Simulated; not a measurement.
System: Li₅NCl₂, space group R-3m (No. 166).

The given structure:
```
CELL_PARAMETERS angstrom
1.82348 1.05279 9.59742
-1.82348 1.05279 9.59742
0.00000 -2.10557 9.59742
ATOMIC_POSITIONS crystal
Li 0.50000 0.50000 0.50000
Li 0.93352 0.93352 0.93352
Li 0.06648 0.06648 0.06648
Li 0.67415 0.67415 0.67415
Li 0.32585 0.32585 0.32585
N 0.00000 0.00000 0.00000
Cl 0.21834 0.21834 0.21834
Cl 0.78166 0.78166 0.78166
```

Displacement pattern for amplitude 1 (x, y, z for each atom, in the order of the cell):
```tsv
atom	x	y	z
Li1	0.00	0.00	0.00
Li2	0.00	0.00	0.01
Li3	0.00	0.00	-0.01
Li4	0.00	0.00	1.00
Li5	0.00	0.00	-1.00
N6	0.00	0.00	0.00
Cl7	0.00	0.00	-0.04
Cl8	0.00	0.00	0.04
```

Calculation: a normal mode of the cell frozen into a crystal at growing amplitude, by plane-wave density functional theory with PAW datasets, free energies less that of the undisturbed cell, pressure positive in compression; scalar-relativistic. Level: PBE, no spin polarisation.

- wave cutoff: 420 eV
- k mesh: 12×12×12
- occupations: Gaussian
- smearing width: 0.05 eV
- k shift: (0, 0, 0) (mesh steps)
- start: relaxed

Predict the energy change, force along the mode and pressure against mode amplitude. The mode amplitude takes the values −0.12, −0.09, −0.06, 0.00, 0.03, 0.09, 0.12 Å.

The energy rises on both sides of the starting structure, which is therefore the lowest of these points. The energy change is 13.3 meV/cell at mode amplitude −0.12 Å and 21.8 meV/cell at 0.12 Å; the lowest computed point is at mode amplitude 0.00 Å (0.0 meV/cell), in a single well. The force along the mode falls from 0.1786 eV/Å at mode amplitude −0.12 Å to −0.4182 eV/Å at 0.12 Å, and changes sign near 0.00 Å. The pressure falls from 0.167 GPa at mode amplitude −0.12 Å to −0.183 GPa at 0.12 Å, and changes sign near 0.02 Å.

```tsv
mode amplitude, largest move (Å)	energy change (meV/cell)	force along the mode (eV/Å)	pressure (GPa)
-0.12	13.3	0.1786	0.167
-0.09	8.2	0.1545	0.139
-0.06	4.1	0.1193	0.106
0.00	0.0	0.0075	0.024
0.03	0.9	-0.0724	-0.023
0.09	11.3	-0.2849	-0.128
0.12	21.8	-0.4182	-0.183
```

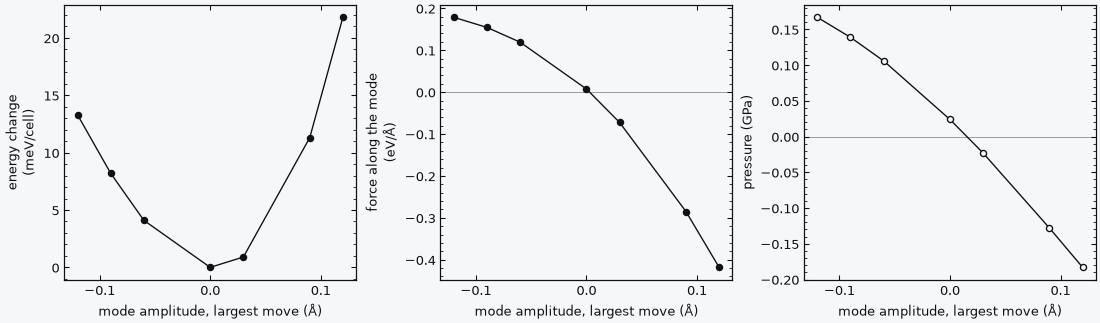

Cost: 7 of the runs behind this (PBE single point; inputs of 8 atoms) took 11 to 16 s of wall time each (median 11 s), on 2 threads of Arm Neoverse V2. Launch command: `dft run input.yaml --threads 2 --pin off --max-ram 5120MiB --backend cpu --events-out ev --progress --plain --runs-dir out`. The hosts were shared with other jobs. The program was a development build.
